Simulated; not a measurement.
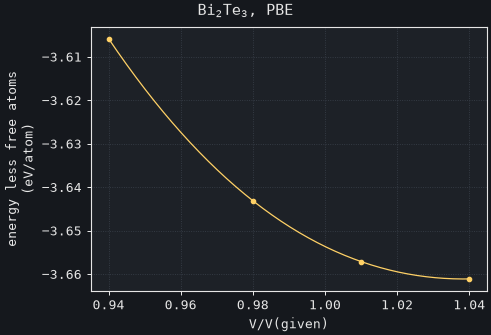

How it was computed, with an electronic-structure code: periodic Kohn-Sham DFT of a crystal at fixed atoms, scaled to the stated factor times the given cell, energy less spherical unpolarised free atoms. Level: PBE, no spin-orbit coupling.

method all-electron LAPW; relativity scalar; k mesh 7×7×7; occupations Fermi–Dirac; smearing width 0.08 eV; basis error target 1 (meV/atom); nucleus Gaussian.

Cell as given: a = 10.476 Å, b = 10.476 Å, c = 10.476 Å, α = 24.17°, β = 24.17°, γ = 24.17°; 5 atoms.

Caption: Energy less free atoms against V/V(given) for Bi₂Te₃, space group R-3m (No. 166).

V(given) is 33.87 Å³/atom.

The energy less free atoms falls from −3.6058 eV/atom at V/V(given) 0.94 to −3.6611 eV/atom at 1.04.

Note: no spin-orbit coupling on heavy atoms; small gap, it may come from the mesh; shape and atomic fractions are frozen while scaling, which makes layered, chain and framework solids too stiff.

Timing: 4 timed runs behind this (inputs of 5 atoms) took 87 to 89 s of wall time each, on 2 threads of Arm Neoverse V1. Launch command: `dft run input.yaml --threads 2 --pin off --max-ram 6144MiB --backend cpu --events-out ev --progress --plain --runs-dir out`. The hosts were shared, and the program was a development build.
